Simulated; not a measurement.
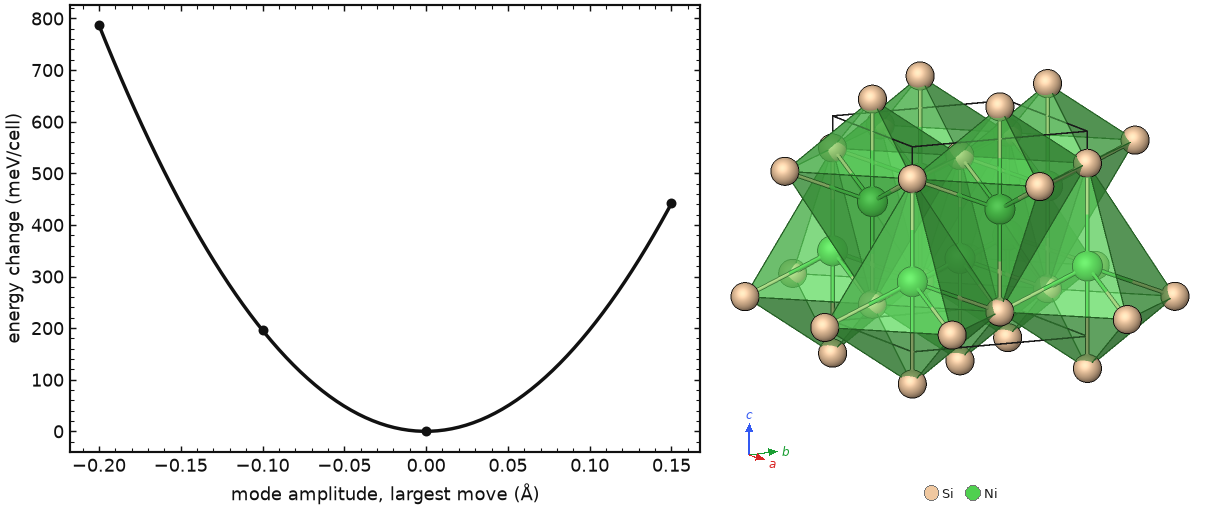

The plot gives the computed energy change against mode amplitude for SiNi, space group Pmmn (No. 59). The cell is drawn beside the plot.

The given structure:
```yaml
crystal:
  lattice:
    - [3.05528, 3.25831, 0.00000]
    - [3.05528, -3.25831, 0.00000]
    - [0.00000, 0.00000, -4.70939]
  atoms:
    - { symbol: Si, position: [0.50000, 0.00000, 0.15682] }
    - { symbol: Si, position: [0.00000, 0.50000, 0.15682] }
    - { symbol: Si, position: [0.00000, 0.00000, 0.84318] }
    - { symbol: Si, position: [0.50000, 0.50000, 0.84318] }
    - { symbol: Ni, position: [0.50000, 0.00000, 0.65769] }
    - { symbol: Ni, position: [0.00000, 0.50000, 0.65769] }
    - { symbol: Ni, position: [0.00000, 0.00000, 0.34231] }
    - { symbol: Ni, position: [0.50000, 0.50000, 0.34231] }
```

Displacement pattern for amplitude 1 (x, y, z for each atom, in the order of the cell):
```csv
atom,x,y,z
Si1,-1.00,0.00,0.00
Si2,-1.00,0.00,0.00
Si3,1.00,0.00,0.00
Si4,1.00,0.00,0.00
Ni5,-0.36,0.00,0.00
Ni6,-0.36,0.00,0.00
Ni7,0.36,0.00,0.00
Ni8,0.36,0.00,0.00
```

Method: a normal mode of the cell frozen into a crystal at growing amplitude, by plane-wave density functional theory with PAW datasets, free energies less that of the undisturbed cell, pressure positive in compression; scalar-relativistic. Level: PBE, no spin polarisation.

wave cutoff 420 eV; k mesh 12×12×10; occupations Gaussian; smearing width 0.15 eV; k shift (0, 0, 0) (mesh steps); start relaxed.

From this curve and the settings, what does the calculation give for the force along the mode and pressure at the same points?

The force along the mode falls from 7.9 eV/Å at mode amplitude −0.20 Å to −5.9 eV/Å at 0.15 Å, and changes sign near 0.00 Å. The pressure goes from 5.685 GPa at mode amplitude −0.20 Å to 3.215 GPa at 0.15 Å, not monotonically, with a low of −0.037 GPa at 0.00 Å.

| mode amplitude, largest move (Å) | force along the mode (eV/Å) | pressure (GPa) |
| --- | --- | --- |
| −0.20 | 7.9 | 5.685 |
| −0.10 | 3.9 | 1.419 |
| 0.00 | 0.0 | −0.037 |
| 0.15 | −5.9 | 3.215 |

Caveats: no spin polarisation, a magnetic state may lie lower.

Run times: 4 of the runs behind this (PBE single point; inputs of 8 atoms) took 28 to 61 s of wall time each, on 2 threads of Arm Neoverse V2. Launch command: `dft run input.yaml --threads 2 --pin off --max-ram 5120MiB --backend cpu --events-out ev --progress --plain --runs-dir out`. The hosts were shared, and the program was a development build.
